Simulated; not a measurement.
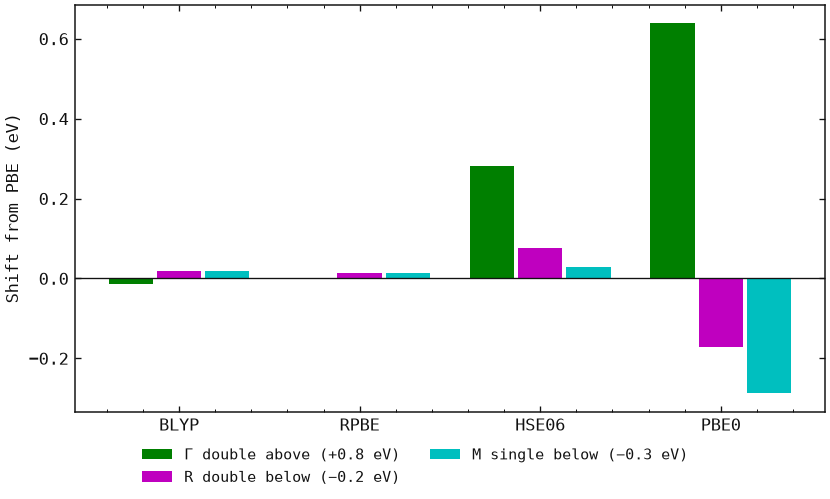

Levels near the Fermi level of CsCl-type NbRu, space group Pm-3m, 2 atoms in the cell (cubic a = 3.184 Å), a metal, by five methods on one cell, as shifts from PBE. Each level is counted from the Fermi level of its run and named by k point, degeneracy (spin aside) and side; the legend gives its PBE energy.

> Which method departs most from PBE, and how?

PBE0: it moves Γ double above by +0.64 eV, R double below by −0.17 eV and M single below by −0.29 eV. At these levels the other methods stay within 0.28 eV of PBE.

```
method  Γ double above (eV)  R double below (eV)  M single below (eV)
  BLYP                 0.80                −0.17                −0.25
   PBE                 0.81                −0.19                −0.27
  RPBE                 0.81                −0.18                −0.26
 HSE06                 1.09                −0.12                −0.24
  PBE0                 1.45                −0.36                −0.56
```

Settings. BLYP: built-in PAW, 8×8×8 k mesh, 420 eV cutoff, Fermi-Dirac smearing of 0.05 eV. PBE: built-in PAW, 8×8×8 k mesh, 420 eV cutoff, Gaussian smearing of 0.013 eV. RPBE: built-in PAW, 8×8×8 k mesh, 420 eV cutoff, Fermi-Dirac smearing of 0.05 eV. HSE06: built-in PAW, 6×6×6 k mesh, 420 eV cutoff, Fermi-Dirac smearing of 0.05 eV. PBE0: built-in PAW, 6×6×6 k mesh, 420 eV cutoff, Fermi-Dirac smearing of 0.05 eV. No run carries moments or holds spin-orbit coupling.

BLYP, RPBE, HSE06 and PBE0: the PAW data sets were made with another functional. BLYP, PBE and RPBE: with so many states at the Fermi level a magnetic or distorted state may lie lower. BLYP, PBE and RPBE: the k mesh is thin for a metal, so its Fermi level is uncertain. HSE06 and PBE0: the k mesh is thin for exact exchange. PBE0: unscreened exact exchange wrongly thins out the states at the Fermi level of a metal. The meshes or smearings differ, which moves the Fermi levels.

Wall time of the runs with 2 atoms in the input: PBE single point, 0.74 s on 2 threads; RPBE band structure, 1.1 s on 2 threads; BLYP band structure, 1.8 s on 2 threads; PBE0 single point, 27 s on one NVIDIA H100 GPU, with 2 threads; HSE06 single point, 43 s on one NVIDIA H100 GPU, with 2 threads. They ran on 2 threads of various AMD EPYC, Arm Neoverse and Intel Xeon processors, plus one NVIDIA H100 GPU for 2 of the runs. Each time covers all that its run computed. The hosts were shared, so the times are rough. The program was a development build.
